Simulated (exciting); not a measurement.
## A series of single points on Be

System: Be (Im-3m, 1 atom in the cell).
Method: Kohn-Sham DFT of a periodic cell, PBE, all-electron LAPW+lo, shipped species files, no spin polarisation (exciting sodium).

The 7 runs differ only in the geometry, by an even scaling of the cell at fixed fractional positions. The structure derives from a Materials Project entry.

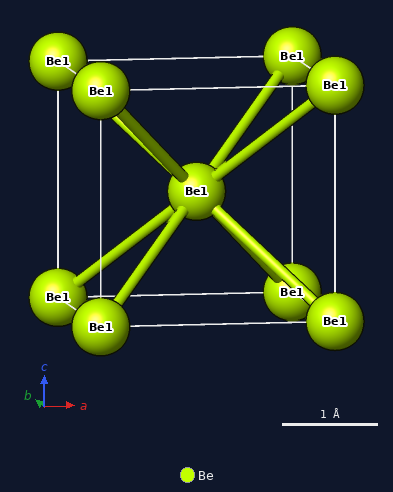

Figure 1. The structure of run 4 (ball-and-stick view of the cell 2 times as large as that of the calculation, set on its symmetry axes, seen slightly off an axis; atoms are numbered from 1 in the order of the input).

## Input of run 4
```
<input>
  <title>Be</title>
  <structure speciespath="./" tshift="false">
    <crystal scale="1">
      <basevect>-2.368055398988 2.368055398988 2.368055398988</basevect>
      <basevect>2.368055398988 -2.368055398988 2.368055398988</basevect>
      <basevect>2.368055398988 2.368055398988 -2.368055398988</basevect>
    </crystal>
    <species speciesfile="Be.xml" rmt="1.45">
      <atom coord="0.000000000000 0.000000000000 0.000000000000"/>
    </species>
  </structure>
  <groundstate do="fromscratch" ngridk="15 15 15" rgkmax="6.5" gmaxvr="14" lmaxapw="10" lmaxmat="10" lmaxvr="8" xctype="GGA_PBE" stype="Fermi Dirac" swidth="0.00183747" nempty="8" ValenceRelativity="iora*" epsengy="1e-06" epspot="1e-06" maxscl="80" tforce="true" outputlevel="normal"/>
  <properties>
    <chargedensityplot>
      <plot3d>
        <box grid="11 11 11">
          <origin coord="0 0 0"/>
          <point coord="1 0 0"/>
          <point coord="0 1 0"/>
          <point coord="0 0 1"/>
        </box>
      </plot3d>
    </chargedensityplot>
    <elfplot>
      <plot3d>
        <box grid="11 11 11">
          <origin coord="0 0 0"/>
          <point coord="1 0 0"/>
          <point coord="0 1 0"/>
          <point coord="0 0 1"/>
        </box>
      </plot3d>
    </elfplot>
    <exccplot>
      <plot3d>
        <box grid="11 11 11">
          <origin coord="0 0 0"/>
          <point coord="1 0 0"/>
          <point coord="0 1 0"/>
          <point coord="0 0 1"/>
        </box>
      </plot3d>
    </exccplot>
  </properties>
</input>
```

Command:
```bash
OMP_NUM_THREADS=1 exciting_smp
```

Run 5 has the same physical settings and fractional positions; its lattice vectors (Å) are:
```
  -1.261420    1.261420    1.261420
   1.261420   -1.261420    1.261420
   1.261420    1.261420   -1.261420
```

## Results, with one run withheld

| run | volume per atom (Å³) | free energy per atom, from the lowest run given (meV) |
| --- | --- | --- |
| 1 | 7.399 | 9.83 |
| 2 | 7.556 | 3.78 |
| 3 | 7.714 | 0.55 |
| 4 | 7.871 | 0.00 |
| 5 | 8.029 | ? |
| 6 | 8.186 | 5.81 |
| 7 | 8.343 | 11.81 |

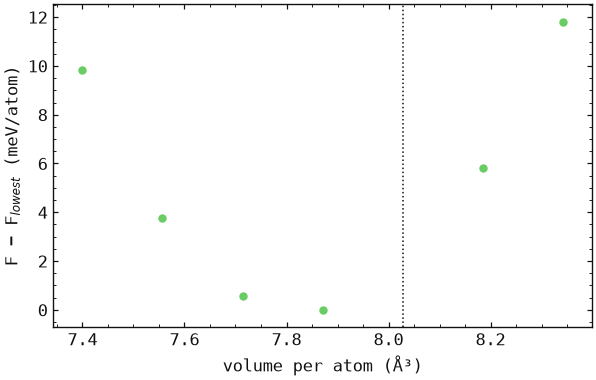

Figure 2. Free energy per atom of the runs given; the dotted line marks run 5.

What should run 5 give?

A cubic polynomial in V^(−2/3) (the Birch–Murnaghan form), fitted to the 6 runs given, misses them by at most 0.01 meV per atom. With x = V^(−2/3) − 0.25354 Å⁻², it reads F = −0.099489 − 20.725 x + 1.0613e+05 x² − 1.0846e+05 x³ (meV per atom). At run 5 it gives 1.82 meV per atom, and the run itself gives 1.81. The fit has its minimum at 7.829 Å³ per atom, where V d²F/dV² gives 124 GPa: the bulk modulus at this level, since symmetry fixes the shape and the positions.

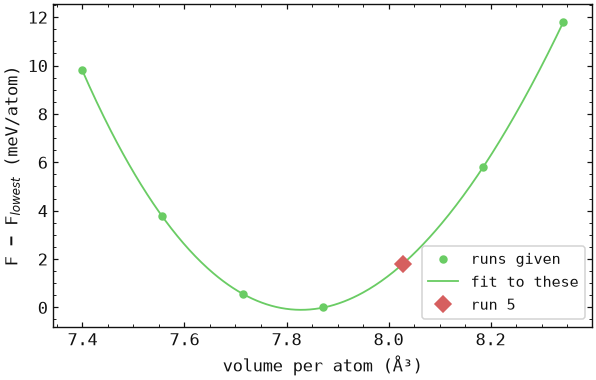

Figure 3. The fit and the withheld run.

## Some lines of the output (run 5)
```
[...]
 Fermi energy                               :         0.30057903
 DOS at Fermi energy (states/Ha/cell)       :         3.91598494
 Absolute change in total energy   (target) :  0.214318E-03  ( 0.100000E-05)
 Total energy                               :       -14.76590045
 Fermi energy                               :         0.30057862
 DOS at Fermi energy (states/Ha/cell)       :         3.91599488
 Absolute change in total energy   (target) :  0.304280E-04  ( 0.100000E-05)
 Total energy                               :       -14.76590026
 Fermi energy                               :         0.30057863
 DOS at Fermi energy (states/Ha/cell)       :         3.91599457
 Absolute change in total energy   (target) :  0.189101E-06  ( 0.100000E-05)
 Total energy                               :       -14.76590025
 DOS at Fermi energy (states/Ha/cell)       :         3.91599454
 Absolute change in total energy   (target) :  0.142992E-07  ( 0.100000E-05)
```

Wall times: PBE equation of state (6 runs), 8.9 to 11 s each; PBE single point, 11 s. They ran on one thread of Intel Xeon Platinum 8488C (Sapphire Rapids). Each time covers all that its run computed. The hosts were shared, so the times are rough.
